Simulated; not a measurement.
System: Cu.

Input

```
crystal:
  lattice:
    - [-1.4755302431, 1.4755302431, 1.3795566846]
    - [1.4755302431, -1.4755302431, 1.3795566846]
    - [2.9510604861, 2.9510604861, 0.0]
  atoms:
    - { symbol: Cu, position: [-0.0206382348, -0.0117474113, 0.0072784665] }
    - { symbol: Cu, position: [0.5206382348, 0.5117474113, 0.4927215335] }
basis:
  ecutwfc: 420
kpoints:
  mp_grid: { grid: [14, 14, 8] }
hamiltonian:
  xc: pbe
scf:
  occupations: { method: gaussian, width: 0.15 }
output:
  forces: true
  stress: true
  eigenvalues: true
  write_density: true
  write_potential: true
  elf: true
  volumetric_format: npy
relax:
  adjacent_minimum: "off"
  f_tol: 0.01
  max_steps: 80
```

Launched as:

```sh
dft run input.yaml --threads 1 --pin off --max-ram 2560MiB --backend cpu --events-out ev --progress --plain --runs-dir out
```

Below, planes, directions and counts refer to the conventional cell (a = 2.76 Å, b = 4.17 Å, c = 4.17 Å, α = 90.00°, β = 90.00°, γ = 90.00°).

The fields are those of the relaxed geometry.

Space group Cmcm; a cell that goes back to a database of computed crystals (as listed there, or changed since), not necessarily the ambient phase; computed without spin polarisation.

Computed with DFT PBE, scalar-relativistic, plane waves, PAW.

Predict the valence pseudo-density and electron localisation function between the atoms.

Answer. Cu–Cu (2.65 Å): ρ is about 0.24 e/Å³ halfway; the ELF is about 0.25 at the midpoint; no shared electron pair shows on this line.

Metal or insulator at this level of theory?

Answer. It is metallic or semimetallic at this level of theory: no gap opens.

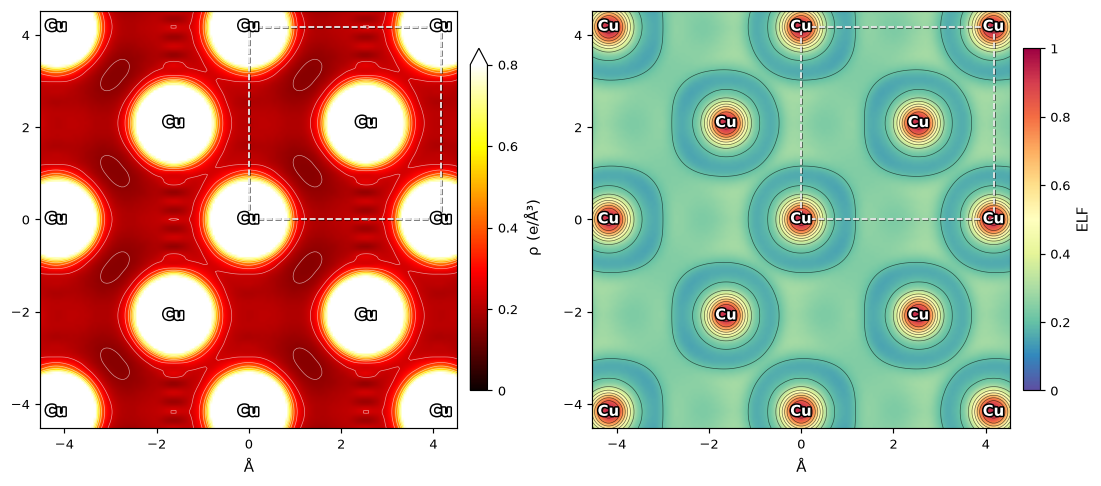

Computed valence pseudo-density and electron localisation function on the (100) plane of the conventional cell, in this order. 

Core electrons are frozen (PAW), and the valence fields are smoothed inside the atomic spheres.

Timing: the PBE relaxation behind this (2 atoms in its input) took 2.8 min of wall time on one thread of Arm Neoverse V2, with a peak memory of 0.61 GiB. The host was shared, and the program was a development build.
